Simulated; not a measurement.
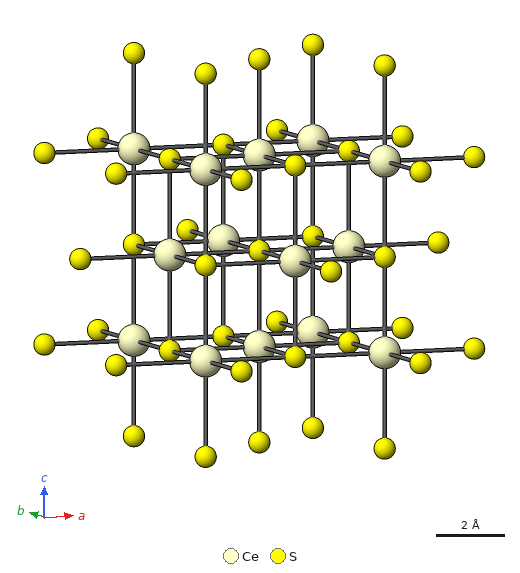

The starting point is a crystal of CeS (set up in Fm-3m). The picture is a ball-and-stick view of the conventional cell (4 times the calculation's cell), seen slightly off an axis. Lengths and directions refer to the drawn axes.

The calculation used DFT, PBE, PAW with the program's default frozen-core files, scalar-relativistic. (plane-wave cutoff 420 eV; k-point mesh 10 × 10 × 10; occupations fermi dirac; smearing width 0.03 eV; no spin polarisation)

The variant: All lengths are scaled by +1.3 % (volume +4.0 %), the atoms keeping their fractional coordinates. No relaxation follows.

What is the effect?

Answer. The energy rises by 8.5 meV per atom. Pressure: 0.2 GPa before, −2.9 GPa after. All forces vanish by symmetry. Among the bonded contacts that change: Ce–S 2.842 → 2.879 Å. The space group stays Fm-3m (No. 225).

Cost: of two timed runs behind this (inputs of 2 atoms), the shorter took 3.5 s of wall time and the longer 12 s, on one thread (processor not recorded). The program was a development build.
